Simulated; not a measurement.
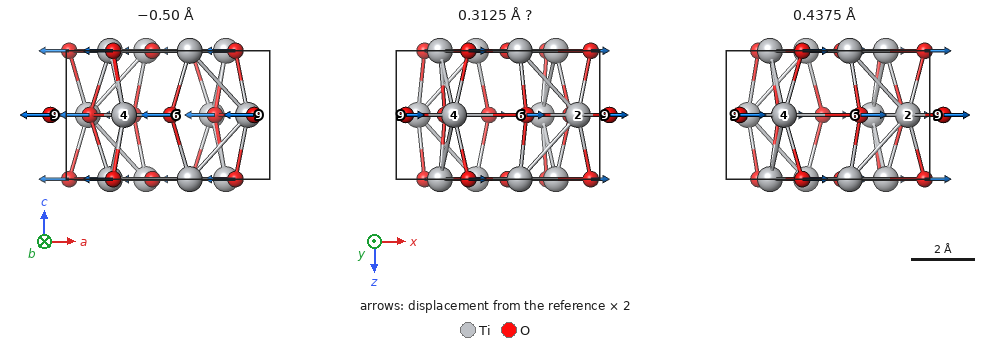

Crystalline Ti₄O₅ (I4/m): the whole O sublattice is shifted rigidly, along Cartesian [1 0 0], all else fixed. A ball-and-stick model of the conventional cell (2 times the calculation's cell), seen along the b axis. Blue arrows: displacements from the reference. Lengths and directions refer to the drawn axes.

Level of theory: DFT PBEsol, scalar-relativistic, plane waves, PAW. Set-up: plane-wave cutoff 420 eV; k-point mesh 12 × 12 × 12; occupations gaussian; smearing width 0.15 eV; no spin polarisation. Energies (free energies at the smearing named) are counted from the relaxed crystal.

```
displacement (Å)  ΔE (eV/cell)
         −0.5000          8.45
         −0.2500          1.82
          0.0000          0.00
          0.0625          0.11
          0.1250          0.43
          0.1875          1.00
          0.3125             ?
          0.3750          4.37
          0.4375          6.18
```

> Fill in the missing row.

A straight line between the two neighbours gives 3.25 eV/cell. A cubic through the four nearest rows (0.1250, 0.1875, 0.3750, 0.4375) gives, with Lagrange weights, (−0.2000)(0.43) + (0.5000)(1.00) + (1.0000)(4.37) + (−0.3000)(6.18) = 2.93 eV/cell. The calculation gives 2.94 eV/cell, so the cubic is 0.01 eV/cell too low and the straight line 0.31 eV/cell too high, as the curve bends upwards here.

The whole profile:

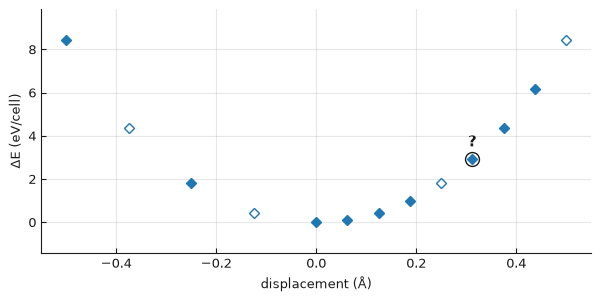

Timing: 9 of the runs behind this (PBEsol single point; inputs of 9 atoms) needed 9.7 to 41 s of wall time each (median 28 s), on 2 threads of AMD EPYC 9R45 (Zen 5). Launch command: `dft run input.yaml --threads 2 --pin off --max-ram 5120MiB --backend cpu --events-out ev --progress --plain --runs-dir out`. The hosts were shared with other jobs. The program was a development build.
